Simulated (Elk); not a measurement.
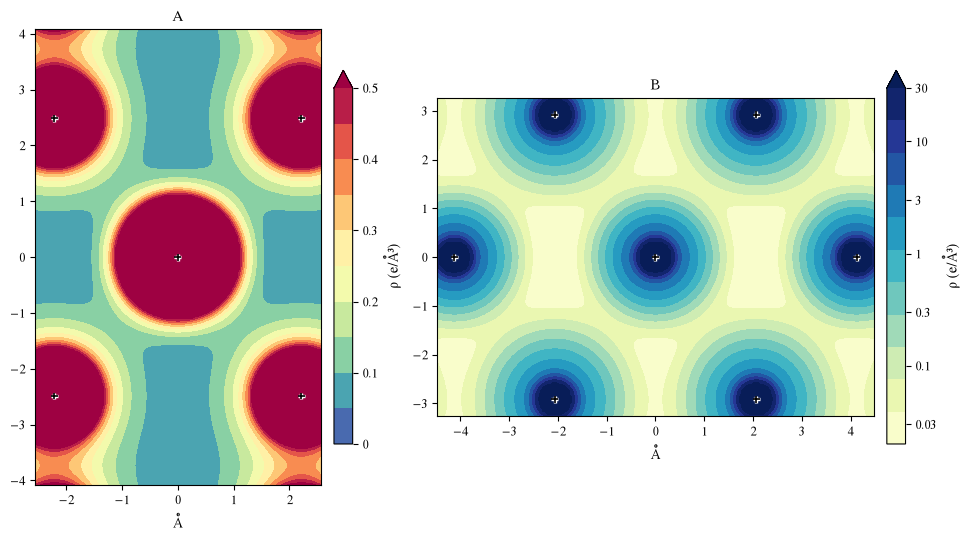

The electron density of 2 systems, each on a plane through atoms (crosses mark nuclei in the plane).

All numbers below come from DFT, PBE, all-electron APW+lo, Dirac cores, scalar-relativistic bands (Elk).

System 1: RbBr, the (11̄0) plane of the conventional cell. Space group Pm-3m; a cell that goes back to a database of computed crystals (as listed there, or changed since), not necessarily the ambient phase.

System 2: LaGa2, the (110) plane of the conventional cell. Space group P6/mmm.

```
La Ga
1.0
     4.30920    0.00000    0.00000
    -2.15460    3.73188    0.00000
     0.00000    0.00000    4.42510
La Ga
1 2
Direct
  0.00000 0.00000 0.00000
  0.66667 0.33333 0.50000
  0.33333 0.66667 0.50000
```

Which map belongs to which system?

Panel A is system 2, LaGa2: the plane holds La and Ga. La–Ga (3.33 Å): ρ is about 0.13 e/Å³ halfway. Panel B is system 1, RbBr: the plane holds Rb and Br. Rb–Br (3.57 Å): ρ at the midpoint is about 0.06 e/Å³.

Of two timed runs behind this (inputs of 2 to 3 atoms), the shorter took 65 s of wall time and the longer 2 min, on one thread of Arm Neoverse V1 or Arm Neoverse V2. Launch command: `OMP_NUM_THREADS=1 elk`. The hosts were shared with other jobs, which can slow a run.
